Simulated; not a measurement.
System: SrBiO3.

The calculation's input:

```
crystal:
  lattice:
    - [5.9250612405, 0.0, 0.0007495912]
    - [0.0, 6.1164775328, 0.0]
    - [-5.9146976761, 0.0, 8.4668977462]
  atoms:
    - { symbol: Sr, position: [0.7353536783, 0.448672589, 0.7507880159] }
    - { symbol: Sr, position: [0.2646463217, 0.948672589, 0.7492119841] }
    - { symbol: Sr, position: [0.2646463217, 0.551327411, 0.2492119841] }
    - { symbol: Sr, position: [0.7353536783, 0.051327411, 0.2507880159] }
    - { symbol: Bi, position: [0.0, 0.0, 0.0] }
    - { symbol: Bi, position: [0.0, 0.5, 0.5] }
    - { symbol: Bi, position: [0.5, 0.0, 0.5] }
    - { symbol: Bi, position: [0.5, 0.5, 0.0] }
    - { symbol: O, position: [0.1529305495, 0.5447153273, 0.761728529] }
    - { symbol: O, position: [0.8470694505, 0.0447153273, 0.738271471] }
    - { symbol: O, position: [0.8470694505, 0.4552846727, 0.238271471] }
    - { symbol: O, position: [0.1529305495, 0.9552846727, 0.261728529] }
    - { symbol: O, position: [0.7331072668, 0.8058458081, 0.4450205858] }
    - { symbol: O, position: [0.2668927332, 0.3058458081, 0.0549794142] }
    - { symbol: O, position: [0.2668927332, 0.1941541919, 0.5549794142] }
    - { symbol: O, position: [0.7331072668, 0.6941541919, 0.9450205858] }
    - { symbol: O, position: [0.6278712527, 0.2855803776, 0.4386321607] }
    - { symbol: O, position: [0.3721287473, 0.7855803776, 0.0613678393] }
    - { symbol: O, position: [0.3721287473, 0.7144196224, 0.5613678393] }
    - { symbol: O, position: [0.6278712527, 0.2144196224, 0.9386321607] }
basis:
  ecutwfc: 500
kpoints:
  mp_grid: { grid: [8, 6, 4] }
  band_path:
    path:
      - [0.0, 0.0, 0.0]
      - [0.0, 0.5, 0.0]
      - [0.0, 0.5, 0.5]
      - [0.0, 0.0, 0.5]
      - [0.0, 0.0, 0.0]
      - [-0.5, 0.0, 0.5]
      - [-0.5, 0.5, 0.5]
      - [0.0, 0.5, 0.0]
      - [-0.5, 0.5, 0.0]
      - [-0.5, 0.0, 0.0]
      - [0.0, 0.0, 0.0]
    npoints: 10
hamiltonian:
  xc: r2scan
scf:
  occupations: { method: gaussian, width: 0.02 }
  n_extra_bands: 50
output:
  forces: true
  stress: true
  eigenvalues: true
  populations: true
  dos: { projected: true, de: 0.02, nscf_kmesh: { grid: [12, 9, 6] } }
  bader: false
  write_density: true
  write_potential: true
  elf: true
  volumetric_format: npy
```

Launched as:

```sh
dft run input.yaml --threads 8 --pin off --max-ram 22528MiB --backend cpu --events-out ev --progress --plain --runs-dir out
```

Below, planes, directions and counts refer to the conventional cell (a = 5.93 Å, b = 6.12 Å, c = 10.33 Å, α = 90.00°, β = 124.93°, γ = 90.00°).

Space group P2₁/c.

All numbers below come from DFT r2SCAN, scalar-relativistic, plane waves, PAW.

What will maps of the valence pseudo-density and electron localisation function show?

Answer. Bi–O (2.13 Å): ρ at the midpoint is about 0.69 e/Å³; the ELF peaks at about 0.75 in the valence shell of O, 0.6 Å from its nucleus, and drops to about 0.25 between the two atoms; no localised pair shows between them.
Bi–O (2.30 Å): ρ at the midpoint is about 0.49 e/Å³; the ELF is about 0.20 at the midpoint; no localised pair shows between them.

Does the calculation give a band gap?

Answer. It is gapped, with a Kohn–Sham gap of 0.62 eV at the computed k-points (the band edges may lie off the mesh, which would make the gap smaller).

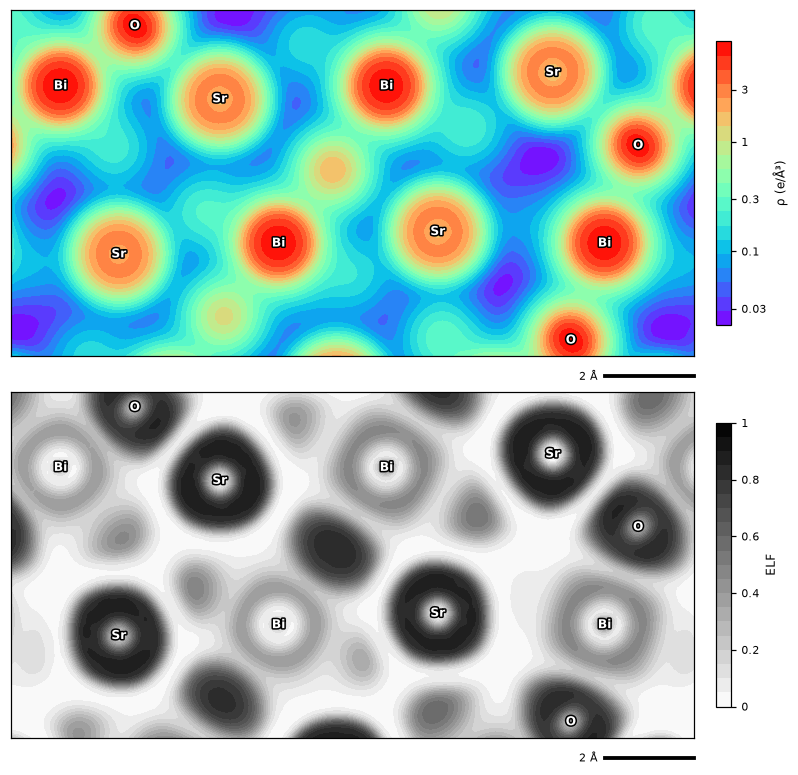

Computed valence pseudo-density and electron localisation function on the (111) plane of the conventional cell, in this order. Atoms just off the plane (O, 0.6 Å away) can leave unmarked features too.

The r2SCAN single point behind this (20 atoms in its input) took 5.3 min (wall time) on 8 threads of Intel Xeon at 2.5 GHz (Skylake/Cascade Lake), with a peak memory of 6.8 GiB. The host was shared, so the time is rough. The program was a development build.
